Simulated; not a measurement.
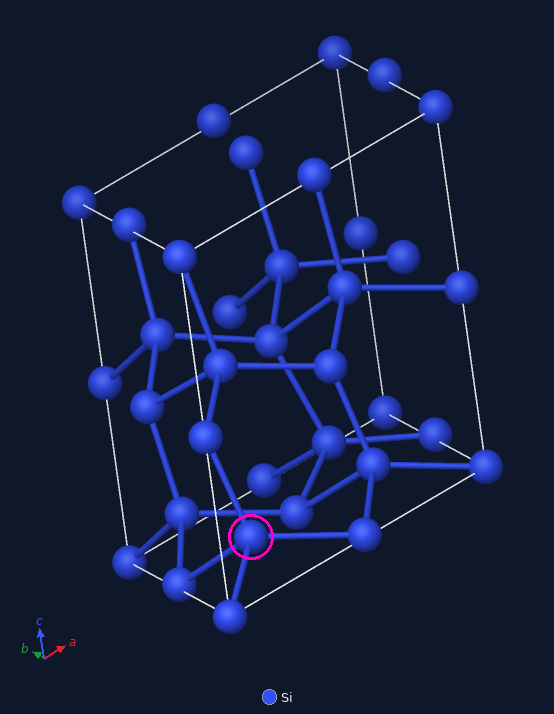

This ball-and-stick model is shown slightly off an axis. The lines enclose the unit cell; boundary atoms appear with their images.

The composition is Si.

**Describe the connectivity.**

The bonds build a three-dimensional framework.

**Describe the circled atom and its bonds.**

It is a silicon atom, bonded to four Si in a distorted tetrahedral arrangement.

**What pseudo-symmetry does the cell have?**

It is a distorted form of a face-centred cubic structure, space group Fd-3m (No. 227) within 0.60 Å: diamond.

The model was built from a measured structure from the Crystallography Open Database. The cell is a frame of a molecular-dynamics run on it. It was run through an electronic-structure code as a DFT input.

At this level of theory the cell isn't at rest (force components up to 2.8 eV/Å), so its distances can differ from those at equilibrium, the more so the softer the solid.
